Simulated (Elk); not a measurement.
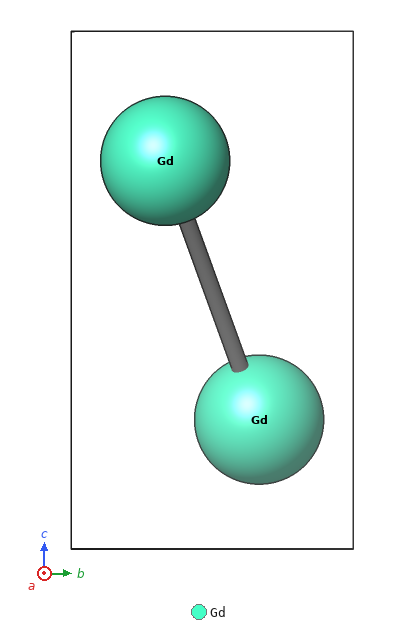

Shown here is a ball-and-stick view of the crystal, taken along the a axis. One conventional unit cell is framed, with atoms on its boundary repeated.

The lattice constants are a = 3.64 Å, b = 3.64 Å, c = 5.78 Å, α = 90.00°, β = 90.00°, γ = 120.00°.

A stick is drawn for Gd–Gd up to 4.00 Å (cut-off distances).

> What is the number of atoms per cell?

2 (gadolinium), counting shared atoms by their share.

> How far does the bonding extend?

The bonds build a three-dimensional framework.

Starting structure: a structure as deposited in the Crystallography Open Database. Earlier steps of the study may have refined or changed the cell and positions. It went into a calculation with Elk.

The Elk run behind this (2 atoms in its input) needed 1.9 min of wall time on one thread (processor not recorded). Command: `OMP_NUM_THREADS=1 elk`.
